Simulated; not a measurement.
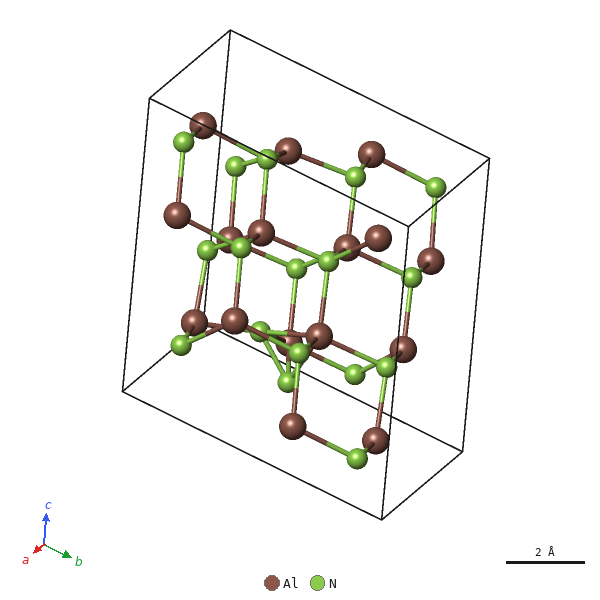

The figure gives a ball-and-stick picture of the atoms, viewed slightly off an axis. The wireframe shows the supercell. The host is AlN, in a cell of 32 sites, and the cell carries a charge of -1.

**Identify the point defect.**

An interstitial nitrogen atom. It is bonded to three Al and one N (about 1.8 to 1.9 Å to Al, 1.5 Å to N).

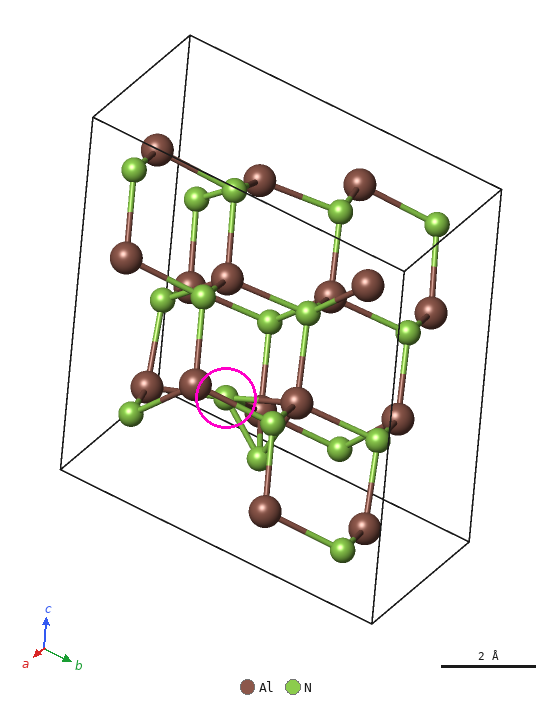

The same cell with a ring at the defect's site.

The atoms were relaxed in the host's cell with DFT PBE, scalar-relativistic, plane waves, PAW.

Run time: the PBE relaxation behind this took 70 s of wall time on 4 threads of Intel Xeon Platinum 8259CL (Skylake/Cascade Lake). Shared machine; development build.
